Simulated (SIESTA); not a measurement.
## TiSi: 7 runs along one coordinate

System: TiSi (Amm2, 2 atoms in the cell).
Method: Kohn-Sham DFT of a periodic cell, PBEsol, PseudoDojo 0.4 standard, converted to PSML, no spin polarisation (SIESTA 5.4.2).

The 7 runs differ only in the geometry, by an even scaling of the cell at fixed fractional positions. The structure derives from a Materials Project entry.

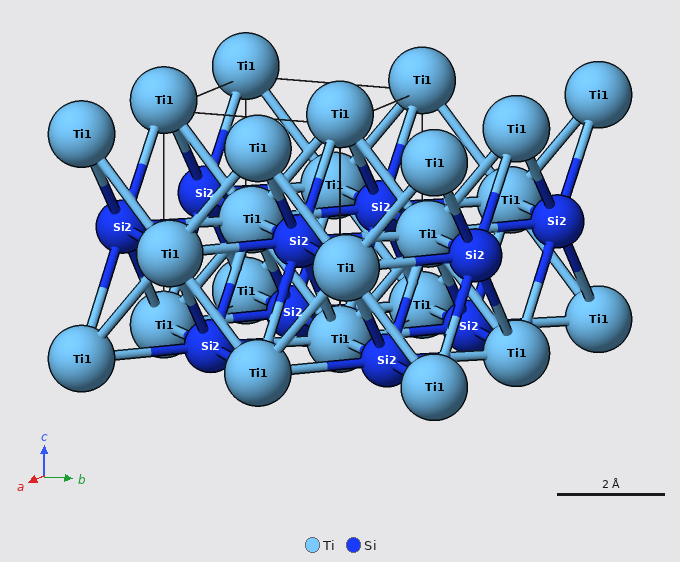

Figure 1. The structure of run 4 (ball-and-stick view of the cell 2 times as large as that of the calculation, set on its symmetry axes, repeated 2 × 2 × 1, seen slightly off an axis; atoms are numbered from 1 in the order of the input). An atom can appear more than once, as a periodic image.

**Input of run 4**
```
SystemName                      TiSi
SystemLabel                     TiSi
NumberOfSpecies                 2
NumberOfAtoms                   2
%block ChemicalSpeciesLabel
  1  22 Ti
  2  14 Si
%endblock ChemicalSpeciesLabel

LatticeConstant                 1.0 Ang
%block LatticeVectors
     3.7989490000     0.0000000000     0.0000000000
     0.0000000000     1.8066970000     2.1394810000
     0.0000000000    -1.8066970000     2.1394810000
%endblock LatticeVectors
AtomicCoordinatesFormat         Fractional
%block AtomicCoordinatesAndAtomicSpecies
     0.0000000000     0.0448360000     0.0448360000  1  Ti
     0.5000000000     0.5566640000     0.5566640000  2  Si
%endblock AtomicCoordinatesAndAtomicSpecies

%block kgrid.MonkhorstPack
    7   0   0  0.0
    0  10   0  0.0
    0   0  10  0.0
%endblock kgrid.MonkhorstPack
XC.Functional                   GGA
XC.Authors                      PBEsol
PAO.BasisSize                   DZP
PAO.EnergyShift                 0.003 Ry
Mesh.Cutoff                     800 Ry
OccupationFunction              FD
ElectronicTemperature           0.05 eV
MaxSCFIterations                120
SCF.MustConverge                false
SCF.Mixer.Method                Pulay
SCF.Mixer.Weight                0.25
SCF.Mixer.History               8
SCF.DM.Tolerance                5.0e-05
SCF.H.Tolerance                 1.0e-03 eV
WriteForces                     true
Charge.Mulliken                 end
%block PAO.Basis
  Ti 5
  n=3 0 2
    3.151 0.000
  n=4 0 2
    8.703 0.000
  n=3 1 2
    3.568 0.000
  n=4 1 1
    8.703
  n=3 2 2
    6.267 0.000
%endblock PAO.Basis
```

Command:
```bash
siesta < TiSi.fdf > TiSi.out 2>&1
```

Lattice vectors (Å) and fractional positions of run 4:
```
   3.798949    0.000000    0.000000
   0.000000    1.806697    2.139481
   0.000000   -1.806697    2.139481
Ti  0.000000  0.044836  0.044836
Si  0.500000  0.556664  0.556664
```

Run 5 differs from it as follows:
```diff
-     3.7989490000     0.0000000000     0.0000000000
-     0.0000000000     1.8066970000     2.1394810000
-     0.0000000000    -1.8066970000     2.1394810000
+     3.8241083359     0.0000000000     0.0000000000
+     0.0000000000     1.8186622295     2.1536501613
+     0.0000000000    -1.8186622295     2.1536501613
```

**Results, with one run withheld**

```csv
run,volume per atom (Å³),"free energy per atom, from the lowest run given (meV)",pressure (GPa)
1,13.803,6.91,5.21
2,14.097,0.51,1.84
3,14.391,0.00,−1.20
4,14.684,4.74,−3.91
5,14.978,?,?
6,15.272,28.15,−8.66
7,15.566,45.88,−10.63
```

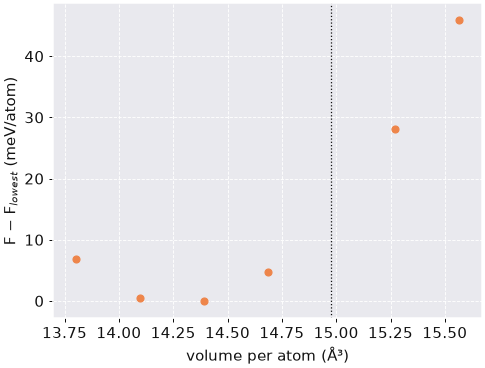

Figure 2. Free energy per atom of the runs given; the dotted line marks run 5.

Estimate the energy of run 5 from the others.

A cubic polynomial in V^(−2/3) (the Birch–Murnaghan form), fitted to the 6 runs given, misses them by at most 0.01 meV per atom. With x = V^(−2/3) − 0.16730 Å⁻², it reads F = 3.1538 − 2708.6 x + 5.0629e+05 x² + 79961 x³ (meV per atom). At run 5 it gives 14.29 meV per atom, and the run itself gives 14.26. The slope of the fit gives a pressure −dF/dV of −6.42 GPa there, and the run prints −6.43 GPa. The fit has its minimum at 14.270 Å³ per atom, where V d²F/dV² gives 146 GPa. Cell shape and fractional positions are held, so this is the stiffness under even scaling; the relaxed bulk modulus wasn't computed.

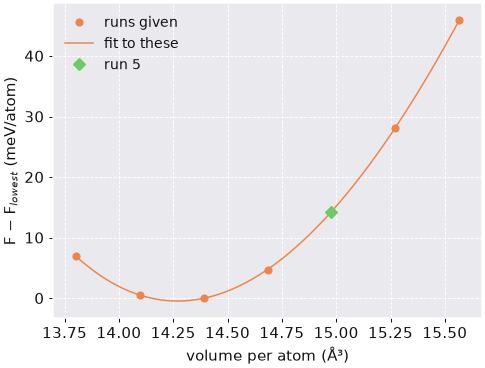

Figure 3. The fit and the withheld run.

**Some lines of the output (run 5)**
```
[...]
outcell: Cell volume (Ang**3)        :     29.9562
stepf: Fermi-Dirac step function
siesta: Etot    =     -1729.068704
siesta: FreeEng =     -1729.076383
        iscf     Eharris(eV)        E_KS(eV)     FreeEng(eV)     dDmax    Ef(eV) dHmax(eV)
siesta: E_KS(eV) =            -1729.6900
siesta: E_KS - E_eggbox =     -1729.6900
siesta: Etot    =     -1729.690031
siesta: FreeEng =     -1729.698660
siesta:         Fermi =      -6.702075
siesta: Cell volume =         29.956246 Ang**3
    Orbital volume contribution        =           2.639859 eV
```

Notes: Points of doubt noted for this run: mulliken charges of long orbitals. With a small basis of atomic orbitals these values can differ much from converged plane-wave results.

Run times: 7 timed runs behind this (PBEsol single point; inputs of 2 atoms) took 74 to 90 s of wall time each (median 85 s), on one thread of Arm Neoverse V2. The hosts were shared with other jobs, which can slow a run.
